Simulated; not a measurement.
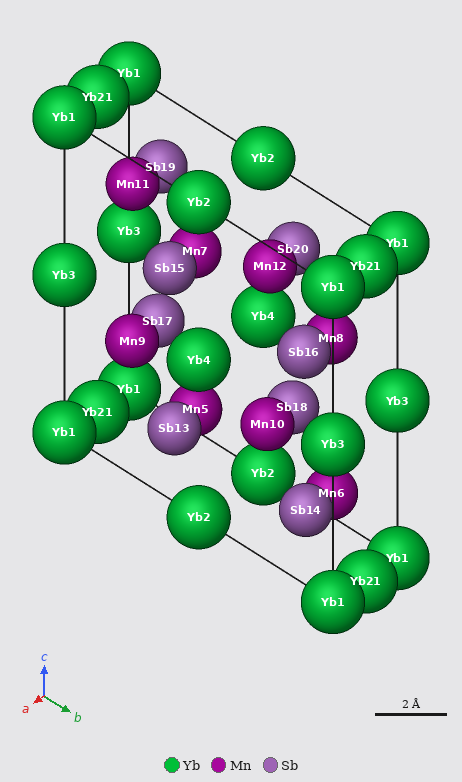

Fig. 1: The starting structure (spheres-only view of the cell of the calculation, seen slightly off an axis; atoms are numbered from 1 in the order of the input). An atom can appear more than once, as a periodic image.

Geometry relaxation of Yb5Mn8Sb8 (part 1 of 4)

System: Yb5Mn8Sb8 (defect cell, 21 atoms in the cell).
Method: DFT r2SCAN, scalar-relativistic, plane waves, PAW, spin-polarised.

The structure derives from an entry of the Crystallography Open Database. It belongs to a series of runs on one base structure; here: Yb_i, charge +0, atoms relaxed at the host's cell. Figures and captions count atoms from 1; the log counts them from 0 in places.

Input file:
```yaml
crystal:
  lattice:
    - [0.0, 0.0, -7.374934798]
    - [-4.5333873852, 7.8520572815, 0.0]
    - [9.0667747704, 1.0e-10, 0.0]
  atoms:
    - { symbol: Yb, position: [0.0, 0.0, 0.0], spin: 0.12 }
    - { symbol: Yb, position: [0.0, 0.5, 0.0], spin: 0.12 }
    - { symbol: Yb, position: [0.0, 0.0, 0.5], spin: 0.12 }
    - { symbol: Yb, position: [0.0, 0.5, 0.5], spin: 0.12 }
    - { symbol: Mn, position: [0.3784945449, 0.3375455623, 0.1687079079], spin: 4.81 }
    - { symbol: Mn, position: [0.370938046, 0.8419069003, 0.1729082437], spin: 4.81 }
    - { symbol: Mn, position: [0.3713677563, 0.3333333333, 0.6666666667], spin: 4.81 }
    - { symbol: Mn, position: [0.376800981, 0.8417471212, 0.667394448], spin: 4.81 }
    - { symbol: Mn, position: [0.6321053156, 0.1635804275, 0.3278345882], spin: 4.81 }
    - { symbol: Mn, position: [0.6286322437, 0.6666666667, 0.3333333333], spin: 4.81 }
    - { symbol: Mn, position: [0.6402768315, 0.1674916155, 0.8292887319], spin: 4.81 }
    - { symbol: Mn, position: [0.6300943181, 0.676645615, 0.83964875], spin: 4.81 }
    - { symbol: Sb, position: [0.7565544335, 0.3508991486, 0.1680245934] }
    - { symbol: Sb, position: [0.7561985622, 0.840473664, 0.1722523027] }
    - { symbol: Sb, position: [0.7549791556, 0.3333333333, 0.6666666667] }
    - { symbol: Sb, position: [0.7520132084, 0.8324410837, 0.6695105168] }
    - { symbol: Sb, position: [0.2457289368, 0.165698179, 0.3388123863] }
    - { symbol: Sb, position: [0.2450208444, 0.6666666667, 0.3333333333] }
    - { symbol: Sb, position: [0.2421264827, 0.1759356291, 0.8330456563] }
    - { symbol: Sb, position: [0.249937248, 0.6711107639, 0.8396624265] }
    - { symbol: Yb, position: [0.5088466171, 0.0048507259, -0.000481457], spin: 1.0 }
basis:
  ecutwfc: 500
  xc_grid: 3
kpoints:
  mp_grid: { grid: [3, 3, 3], shift: [0.0, 0.0, 0.0] }
hamiltonian:
  xc: r2scan
scf:
  occupations: { method: gaussian, width: 0.05 }
  lower_state_search: "off"
output:
  forces: true
  stress: false
  eigenvalues: true
  populations: true
  write_density: true
  write_potential: true
  elf: true
  volumetric_format: npy
magnetization:
  spin_polarized: true
relax:
  adjacent_minimum: "off"
  f_tol: 0.03
  max_steps: 40
checkpoint:
  read: start.run
  write: ck
  compress: false
  write_wavefunctions: false
  write_every: 100000
```

Machine: 8 threads of Arm Neoverse V1, 24 GiB of memory available, shared host.

Launched with:
```bash
dft run input.yaml --threads 8 --pin off --max-ram 14336MiB --backend cpu --events-out ev --progress --plain --runs-dir out
```

What the program printed:
```
Yb: projections on atomic orbitals take those of the free atom [Kr 4d10] 4f14 5s2 5p6 5d0 6s2, of charge +0.00 (hamiltonian.pseudopotentials.projection_atoms); the dataset's partial waves leave at most 1.5e-4 of an orbital's norm unspanned inside its sphere
Engine: dft, aarch64-unknown-linux-gnu
Pseudopotentials: kind: paw
Pseudopotential: Yb, paw, valence charge 24, recommended cutoff 500 eV (meta_gga), Yb.paw
Pseudopotential: Mn, paw, valence charge 15, recommended cutoff 500 eV (meta_gga), Mn.paw
Pseudopotential: Sb, paw, valence charge 15, recommended cutoff 500 eV (meta_gga), Sb.paw
Functional definition: r2SCAN
  parameter k0 = 0.174
  parameter k1 = 0.065
  parameter a1 = 4.9479
  exchange = r2scan_x(k0 = k0, k1 = k1, a1 = a1)
  correlation = r2scan_c
Crystal: 21 atoms, lattice volume = 525.043 Å³
Basis set: ecut = 500 eV, 13419 PW (Γ), exchange–correlation on 162×216×216 points (27 copies of the dense FFT grid, shifted against one another)
Bands: 240, of which v1, the nominal top of the filled ones, is band 180 counted from 1 (179 counted from 0)
Symmetry: 1 space group operations
Space group: P1 (ITA 1), of the structure as read, at distance tolerance 8.1e-5 Å
Magnetic group: BNS 1.1 (UNI 1), of the structure as read, at distance tolerance 8.1e-5 Å
k-points: 14 of 27 (time reversal used)
Non-local potential: Yb, projectors of the file, l = 0: 3, l = 1: 2, l = 2: 2, l = 3: 3
Non-local potential: Mn, projectors of the file, l = 0: 3, l = 1: 2, l = 2: 3, l = 3: 1
Non-local potential: Sb, projectors of the file, l = 0: 2, l = 1: 2, l = 2: 2, l = 3: 2
PAW form: soft (Blöchl's): semilocal exchange-correlation on the pseudo side does not see the compensation charge
PAW frozen core: Yb, regenerated for the run's functional (the file was generated under x = pbe(κ = 0.804, μ = 0.2195149727645171), c = pbe(β = 0.06672455060314922))
PAW frozen core: Mn, regenerated for the run's functional (the file was generated under x = pbe(κ = 0.804, μ = 0.2195149727645171), c = pbe(β = 0.06672455060314922))
PAW frozen core: Sb, regenerated for the run's functional (the file was generated under x = pbe(κ = 0.804, μ = 0.2195149727645171), c = pbe(β = 0.06672455060314922))
PAW one-centre angular grid: Yb, 2702 points (default); XC on 160 Gauss nodes
PAW one-centre angular grid: Mn, 590 points (default); XC on 160 Gauss nodes
PAW one-centre angular grid: Sb, 590 points (default); XC on 160 Gauss nodes
Initial density: read from a saved state, or passed on in memory by an earlier SCF of this step, an earlier step, the calling program or the single point that the run made first
Stability of the state it starts from, as read at its close in the collinear treatment: not read, because the mixer in use, unlike msr1, does not test its closes by its own steps (another_mixer); its run was given moments
Starting moments: Σ|m| = 39.96 μB on 13 of 21 sites; this step starts from the density that it was given
Initial wavefunctions: pseudopotential atomic-orbital guess
Functional: x = r2scan, c = r2scan; τ floored in thin density (d = 2e-4 eV/Å³)
iter 1 solved again at ethr=2.93e-4 eV; its pass at ethr=3.10e-3 eV (dr2=1.05e0 eV) is discarded
SCF iter   1: F=-152263.839738 eV  HF=-152264.824473 eV  |F-HF|=9.85e-1  |Δ(HF+E_count)|=         —  Δρ=9.56e-3 (↑8.07e-3 ↓9.56e-3)  dr2=1.09e0  dr2_τ=2.80e-3  dr2_m=1.98e-1  M=35.156 μB ∫|m|=37.181 μB  β_m=1.20  ethr=2.93e-4  ⟨swp⟩=3.1  Hψ=40749  notcnv=0
preconditioner: auto → Kerker (q_TF=auto, 2.562 Å⁻¹)  [metal: Δε(μ)=0.040 eV  Ē_g=6.185 eV  σ=0.050 eV  W_gap=0.43  n_scr=150 (ndim 8)  ℏωp=21.5 eV  f_vac=0.026  D(μ)=14.90/eV (n_scr^D=94)]
spin=Collinear: Kerker preconditioning applied to the charge; magnetization (m = ρ↑ − ρ↓) channel mixes plain (no charge-response kernel on spin).
SCF iter   2: F=-152262.381881 eV  HF=-152265.224842 eV  |F-HF|=2.84e0  |Δ(HF+E_count)|=   4.00e-1  Δρ=1.11e-2 (↑1.09e-2 ↓1.11e-2)  dr2=1.86e0  dr2_τ=1.67e-3  dr2_m=1.26e-1  M=36.147 μB ∫|m|=37.459 μB  β_m=1.20  ethr=2.93e-4  ⟨swp⟩=4.9  Hψ=15823  notcnv=0  κ⁻¹=1.0e0(r=1)
SCF iter   3: F=-152264.790374 eV  HF=-152264.969640 eV  |F-HF|=1.79e-1  |Δ(HF+E_count)|=   2.55e-1  Δρ=4.62e-3 (↑3.66e-3 ↓4.62e-3)  dr2=2.72e-1  dr2_τ=4.47e-4  dr2_m=2.39e-2  M=35.754 μB ∫|m|=37.399 μB  β_m=1.20  ethr=2.93e-4  ⟨swp⟩=3.0  Hψ=13805  notcnv=0  defer=1026  κ⁻¹=3.8e-2(r=2)
SCF iter   4: F=-152264.464981 eV  HF=-152264.999018 eV  |F-HF|=5.34e-1  |Δ(HF+E_count)|=   2.94e-2  Δρ=5.81e-3 (↑5.81e-3 ↓3.35e-3)  dr2=5.26e-1  dr2_τ=2.81e-4  dr2_m=2.34e-2  M=35.769 μB ∫|m|=37.359 μB  β_m=1.20  ethr=7.56e-5  ⟨swp⟩=2.8  Hψ=9637  notcnv=0  defer=1026  κ⁻¹=9.4e-3(r=3)
SCF iter   5: F=-152265.000736 eV  HF=-152265.017011 eV  |F-HF|=1.63e-2  |Δ(HF+E_count)|=   1.80e-2  Δρ=2.19e-3 (↑1.64e-3 ↓2.19e-3)  dr2=9.40e-2  dr2_τ=1.72e-4  dr2_m=4.38e-3  M=35.803 μB ∫|m|=37.365 μB  β_m=1.20  ethr=7.56e-5  ⟨swp⟩=1.9  Hψ=7904  notcnv=0  defer=1025  κ⁻¹=3.0e-3(r=4)
SCF iter   6: F=-152264.865765 eV  HF=-152265.042971 eV  |F-HF|=1.77e-1  |Δ(HF+E_count)|=   2.60e-2  Δρ=3.05e-3 (↑3.05e-3 ↓3.02e-3)  dr2=1.89e-1  dr2_τ=1.19e-4  dr2_m=1.22e-2  M=35.933 μB ∫|m|=37.370 μB  β_m=1.20  ethr=2.61e-5  ⟨swp⟩=2.2  Hψ=9375  notcnv=0  defer=1025  κ⁻¹=8.4e-4(r=5)
SCF iter   7: F=-152264.982116 eV  HF=-152265.059478 eV  |F-HF|=7.74e-2  |Δ(HF+E_count)|=   1.65e-2  Δρ=2.13e-3 (↑2.13e-3 ↓1.13e-3)  dr2=6.96e-2  dr2_τ=1.06e-4  dr2_m=3.18e-3  M=35.993 μB ∫|m|=37.357 μB  β_m=1.20  ethr=2.61e-5  ⟨swp⟩=2.5  Hψ=11665  notcnv=0  defer=1026  κ⁻¹=2.3e-4(r=6)
SCF iter   8: F=-152265.031319 eV  HF=-152265.061087 eV  |F-HF|=2.98e-2  |Δ(HF+E_count)|=   1.61e-3  Δρ=1.24e-3 (↑1.24e-3 ↓1.05e-3)  dr2=3.25e-2  dr2_τ=3.54e-5  dr2_m=1.07e-3  M=36.049 μB ∫|m|=37.382 μB  β_m=1.20  ethr=1.93e-5  ⟨swp⟩=2.0  Hψ=10099  notcnv=0  defer=1026  κ⁻¹=2.2e-4(r=7)
SCF iter   9: F=-152265.027497 eV  HF=-152265.061826 eV  |F-HF|=3.43e-2  |Δ(HF+E_count)|=   7.39e-4  Δρ=1.25e-3 (↑1.25e-3 ↓9.81e-4)  dr2=3.22e-2  dr2_τ=2.72e-5  dr2_m=8.81e-4  M=36.053 μB ∫|m|=37.378 μB  β_m=1.20  ethr=9.04e-6  ⟨swp⟩=2.0  Hψ=8719  notcnv=0  defer=1026  κ⁻¹=1.8e-4(r=8)
SCF iter  10: F=-152265.053455 eV  HF=-152265.061299 eV  |F-HF|=7.84e-3  |Δ(HF+E_count)|=   5.27e-4  Δρ=5.99e-4 (↑5.99e-4 ↓5.90e-4)  dr2=9.30e-3  dr2_τ=1.47e-5  dr2_m=5.04e-4  M=36.047 μB ∫|m|=37.368 μB  β_m=1.20  ethr=8.94e-6  ⟨swp⟩=2.0  Hψ=6268  notcnv=0  defer=1026  κ⁻¹=4.9e-4(r=8)
SCF iter  11: F=-152265.061786 eV  HF=-152265.062038 eV  |F-HF|=2.52e-4  |Δ(HF+E_count)|=   7.39e-4  Δρ=2.84e-4 (↑2.73e-4 ↓2.84e-4)  dr2=1.94e-3  dr2_τ=7.75e-6  dr2_m=1.10e-4  M=36.037 μB ∫|m|=37.360 μB  β_m=1.20  ethr=2.58e-6  ⟨swp⟩=2.0  Hψ=10369  notcnv=0  defer=1026  κ⁻¹=4.1e-4(r=8)
SCF iter  12: F=-152265.060327 eV  HF=-152265.063130 eV  |F-HF|=2.80e-3  |Δ(HF+E_count)|=   1.09e-3  Δρ=4.56e-4 (↑4.14e-4 ↓4.56e-4)  dr2=3.60e-3  dr2_τ=3.54e-6  dr2_m=7.72e-5  M=36.022 μB ∫|m|=37.350 μB  β_m=1.20  ethr=5.38e-7  ⟨swp⟩=2.0  Hψ=10641  notcnv=0  defer=1026  κ⁻¹=5.8e-4(r=8)
SCF iter  13: F=-152265.059421 eV  HF=-152265.063286 eV  |F-HF|=3.87e-3  |Δ(HF+E_count)|=   1.57e-4  Δρ=4.67e-4 (↑4.17e-4 ↓4.67e-4)  dr2=4.03e-3  dr2_τ=2.76e-6  dr2_m=7.61e-5  M=36.024 μB ∫|m|=37.349 μB  β_m=1.20  ethr=5.38e-7  ⟨swp⟩=2.0  Hψ=6466  notcnv=0  defer=1026  κ⁻¹=3.4e-4(r=8)
SCF iter  14: F=-152265.060813 eV  HF=-152265.063547 eV  |F-HF|=2.73e-3  |Δ(HF+E_count)|=   2.61e-4  Δρ=3.63e-4 (↑3.48e-4 ↓3.63e-4)  dr2=2.68e-3  dr2_τ=1.57e-6  dr2_m=6.18e-5  M=36.022 μB ∫|m|=37.348 μB  β_m=1.20  ethr=5.38e-7  ⟨swp⟩=2.0  Hψ=7754  notcnv=0  defer=1026  κ⁻¹=6.0e-4(r=8)
SCF iter  15: F=-152265.062409 eV  HF=-152265.063479 eV  |F-HF|=1.07e-3  |Δ(HF+E_count)|=   6.79e-5  Δρ=2.60e-4 (↑1.73e-4 ↓2.60e-4)  dr2=9.24e-4  dr2_τ=6.66e-7  dr2_m=7.44e-5  M=36.036 μB ∫|m|=37.356 μB  β_m=1.20  ethr=5.38e-7  ⟨swp⟩=2.0  Hψ=7287  notcnv=0  defer=1026  κ⁻¹=6.4e-4(r=8)
SCF iter  16: F=-152265.063046 eV  HF=-152265.063436 eV  |F-HF|=3.91e-4  |Δ(HF+E_count)|=   4.27e-5  Δρ=1.56e-4 (↑1.56e-4 ↓1.12e-4)  dr2=4.03e-4  dr2_τ=5.17e-7  dr2_m=7.33e-6  M=36.038 μB ∫|m|=37.358 μB  β_m=1.20  ethr=2.57e-7  ⟨swp⟩=2.0  Hψ=7915  notcnv=0  defer=1026  κ⁻¹=5.4e-4(r=8)
SCF iter  17: F=-152265.063349 eV  HF=-152265.063446 eV  |F-HF|=9.63e-5  |Δ(HF+E_count)|=   9.35e-6  Δρ=7.41e-5 (↑7.41e-5 ↓6.18e-5)  dr2=1.21e-4  dr2_τ=2.24e-7  dr2_m=1.02e-6  M=36.036 μB ∫|m|=37.356 μB  β_m=1.20  ethr=1.12e-7  ⟨swp⟩=1.3  Hψ=6157  notcnv=0  defer=1026  κ⁻¹=3.8e-4(r=8)
SCF iter  18: F=-152265.063234 eV  HF=-152265.063463 eV  |F-HF|=2.28e-4  |Δ(HF+E_count)|=   1.70e-5  Δρ=1.09e-4 (↑8.37e-5 ↓1.09e-4)  dr2=2.02e-4  dr2_τ=1.44e-7  dr2_m=1.81e-6  M=36.041 μB ∫|m|=37.359 μB  β_m=1.20  ethr=3.35e-8  ⟨swp⟩=2.3  Hψ=10752  notcnv=0  defer=1026  κ⁻¹=7.2e-4(r=8)
SCF iter  19: F=-152265.063432 eV  HF=-152265.063460 eV  |F-HF|=2.78e-5  |Δ(HF+E_count)|=   2.88e-6  Δρ=3.88e-5 (↑3.80e-5 ↓3.88e-5)  dr2=3.34e-5  dr2_τ=4.70e-8  dr2_m=4.08e-7  M=36.037 μB ∫|m|=37.356 μB  β_m=1.20  ethr=3.35e-8  ⟨swp⟩=2.0  Hψ=6964  notcnv=0  defer=1026  κ⁻¹=1.8e-4(r=8)
SCF iter  20: F=-152265.063373 eV  HF=-152265.063452 eV  |F-HF|=7.89e-5  |Δ(HF+E_count)|=   7.52e-6  Δρ=6.06e-5 (↑6.06e-5 ↓4.96e-5)  dr2=7.04e-5  dr2_τ=2.19e-8  dr2_m=2.94e-7  M=36.035 μB ∫|m|=37.355 μB  β_m=1.20  ethr=9.28e-9  ⟨swp⟩=2.0  Hψ=10509  notcnv=0  defer=1026  κ⁻¹=4.4e-4(r=8)
SCF iter  21: F=-152265.063413 eV  HF=-152265.063453 eV  |F-HF|=3.99e-5  |Δ(HF+E_count)|=   8.04e-7  Δρ=3.96e-5 (↑3.96e-5 ↓3.60e-5)  dr2=3.46e-5  dr2_τ=1.54e-8  dr2_m=1.61e-7  M=36.036 μB ∫|m|=37.356 μB  β_m=1.20  ethr=9.28e-9  ⟨swp⟩=2.0  Hψ=6385  notcnv=0  defer=1026  κ⁻¹=7.7e-5(r=8)
SCF iter  22: F=-152265.063444 eV  HF=-152265.063452 eV  |F-HF|=7.50e-6  |Δ(HF+E_count)|=   1.21e-6  Δρ=1.90e-5 (↑1.81e-5 ↓1.90e-5)  dr2=7.29e-6  dr2_τ=7.04e-9  dr2_m=7.13e-8  M=36.035 μB ∫|m|=37.356 μB  β_m=1.20  ethr=9.28e-9  ⟨swp⟩=1.8  Hψ=5788  notcnv=0  defer=1026  κ⁻¹=1.2e-4(r=8)
SCF iter  23: F=-152265.063449 eV  HF=-152265.063452 eV  |F-HF|=2.84e-6  |Δ(HF+E_count)|=   5.15e-8  Δρ=1.27e-5 (↑1.19e-5 ↓1.27e-5)  dr2=3.51e-6  dr2_τ=3.40e-9  dr2_m=2.33e-8  M=36.035 μB ∫|m|=37.356 μB  β_m=1.20  ethr=2.03e-9  ⟨swp⟩=2.0  Hψ=7322  notcnv=0  defer=1026  κ⁻¹=1.4e-4(r=8)
SCF iter  24: F=-152265.063447 eV  HF=-152265.063452 eV  |F-HF|=4.66e-6  |Δ(HF+E_count)|=   1.46e-7  Δρ=1.64e-5 (↑1.64e-5 ↓1.43e-5)  dr2=4.93e-6  dr2_τ=2.03e-9  dr2_m=3.43e-8  M=36.035 μB ∫|m|=37.356 μB  β_m=1.20  ethr=9.76e-10  ⟨swp⟩=2.0  Hψ=9338  notcnv=0  defer=1026  κ⁻¹=1.3e-4(r=8)
SCF iter  25: F=-152265.063451 eV  HF=-152265.063452 eV  |F-HF|=1.32e-6  |Δ(HF+E_count)|=   3.00e-7  Δρ=7.43e-6 (↑7.43e-6 ↓7.16e-6)  dr2=1.42e-6  dr2_τ=1.85e-9  dr2_m=1.37e-8  M=36.034 μB ∫|m|=37.355 μB  β_m=1.20  ethr=9.76e-10  ⟨swp⟩=2.0  Hψ=8706  notcnv=0  defer=1026  κ⁻¹=1.3e-4(r=8)
SCF iter  26: F=-152265.063451 eV  HF=-152265.063452 eV  |F-HF|=1.18e-6  |Δ(HF+E_count)|=   3.28e-8  Δρ=7.33e-6 (↑7.33e-6 ↓6.85e-6)  dr2=1.26e-6  dr2_τ=1.36e-9  dr2_m=8.61e-9  M=36.034 μB ∫|m|=37.355 μB  β_m=1.20  ethr=3.94e-10  ⟨swp⟩=1.5  Hψ=5761  notcnv=0  defer=1026  κ⁻¹=9.6e-5(r=8)
SCF iter  27: F=-152265.063451 eV  HF=-152265.063452 eV  |F-HF|=8.31e-7  |Δ(HF+E_count)|=   2.60e-8  Δρ=8.05e-6 (↑3.76e-6 ↓8.05e-6)  dr2=7.77e-7  dr2_τ=4.77e-10  dr2_m=5.77e-8  M=36.034 μB ∫|m|=37.355 μB  β_m=1.20  ethr=3.49e-10  ⟨swp⟩=2.0  Hψ=7698  notcnv=0  defer=1026  κ⁻¹=1.3e-4(r=8)
SCF iter  28: F=-152265.063452 eV  HF=-152265.063452 eV  |F-HF|=1.65e-7  |Δ(HF+E_count)|=   1.98e-9  Δρ=3.01e-6 (↑2.42e-6 ↓3.01e-6)  dr2=2.41e-7  dr2_τ=2.82e-10  dr2_m=6.80e-9  M=36.035 μB ∫|m|=37.356 μB  β_m=1.20  ethr=2.16e-10  ⟨swp⟩=1.8  Hψ=6729  notcnv=0  defer=1026  κ⁻¹=1.1e-4(r=8)
SCF iter  29: F=-152265.063452 eV  HF=-152265.063452 eV  |F-HF|=4.40e-7  |Δ(HF+E_count)|=   7.97e-9  Δρ=5.57e-6 (↑3.94e-6 ↓5.57e-6)  dr2=4.46e-7  dr2_τ=1.94e-10  dr2_m=1.71e-8  M=36.035 μB ∫|m|=37.356 μB  β_m=1.20  ethr=6.70e-11  ⟨swp⟩=2.0  Hψ=10539  notcnv=0  defer=1026  κ⁻¹=3.4e-4(r=8)
SCF iter  30: F=-152265.063451 eV  HF=-152265.063452 eV  |F-HF|=7.17e-7  |Δ(HF+E_count)|=   3.41e-8  Δρ=6.54e-6 (↑4.59e-6 ↓6.54e-6)  dr2=6.14e-7  dr2_τ=1.53e-10  dr2_m=2.45e-8  M=36.035 μB ∫|m|=37.356 μB  β_m=1.20  ethr=6.70e-11  ⟨swp⟩=2.0  Hψ=7589  notcnv=0  defer=1026  κ⁻¹=4.9e-4(r=8)
SCF iter  31: F=-152265.063452 eV  HF=-152265.063452 eV  |F-HF|=4.40e-8  |Δ(HF+E_count)|=   1.79e-8  Δρ=1.40e-6 (↑1.35e-6 ↓1.40e-6)  dr2=4.86e-8  dr2_τ=6.53e-11  dr2_m=9.39e-10  M=36.034 μB ∫|m|=37.356 μB  ethr=2.78e-11  ⟨swp⟩=14.6  Hψ=61530  notcnv=0
SCF 1 converged in 31 iterations: F = -152265.063452 eV  dr2 = 4.86e-8
  greatest PAW one-centre occupation: 1.005 electrons in one spin orbital (limit 2), on the Mn atom at site 10 (counted from 0), in its partial waves of l = 1
```

Timing: the r2SCAN relaxation behind this (21 atoms in its input) took 22 min of wall time on 8 threads of Arm Neoverse V1. The machine was shared with other jobs. The program was a development build.
